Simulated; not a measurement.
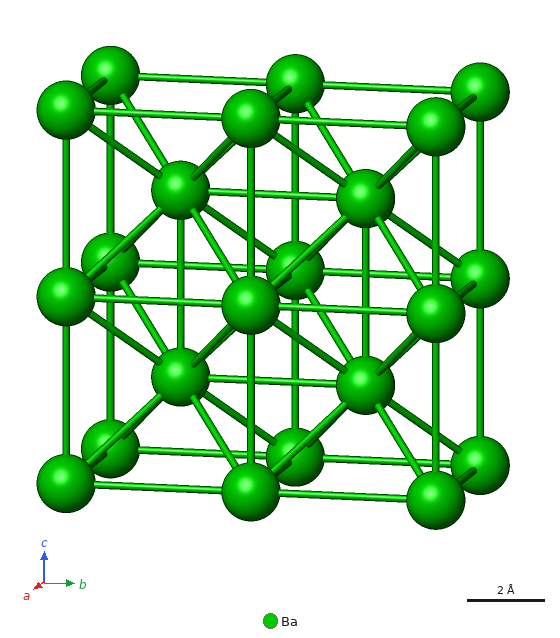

Reference structure: a symmetric starting cell of Ba. The picture is a ball-and-stick view of the conventional cell (2 times the calculation's cell), repeated 1 × 2 × 2 with one cell outlined, seen slightly off an axis. Lengths and directions refer to the drawn axes.

Level of theory: DFT PBEsol, scalar-relativistic, plane waves, PAW. (plane-wave cutoff 420 eV; k-point mesh 10 × 10 × 10; occupations gaussian; smearing width 0.1 eV; no spin polarisation)

Now this is done to it. The cell is strained by +4.6 % roughly along [1 −2 0], +3.5 % along [−1 0 3], +3.5 % along [3 2 1] (volume +12.1 %), the atoms keeping their fractional coordinates. No relaxation follows. The starting cell wasn't computed here and needn't be at equilibrium, so the pressure needn't be due to the change alone.

**What does the calculation give for the changed structure?**

Among the bonded contacts that change: Ba–Ba 5.000 → 5.178 to 5.219 Å, Ba–Ba 4.330 → 4.483 to 4.516 Å. The space group (tolerance 0.01 Å) goes from Im-3m (No. 229) to C2/m (No. 12). The pressure is −1.3 GPa (not all of it need come from the change, since the unchanged cell can be under pressure at this level too). The principal stresses (compression positive) are −1.4 GPa along [3 −3 1] and −1.3 GPa across it. All forces vanish by symmetry.

Drawn alike, the variant:

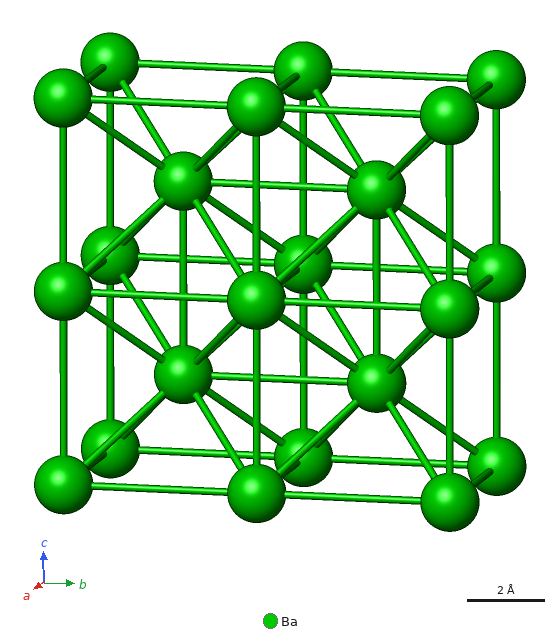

Time and hardware: the PBEsol single point behind this took 13 s on one thread of Intel Xeon 6975P-C (Granite Rapids), with a peak memory of 0.64 GiB. The command was `dft run input.yaml --threads 1 --pin off --max-ram 1331MiB --backend cpu --events-out ev --progress --plain --runs-dir out`. The host was shared, so the time is rough. The program was a development build.
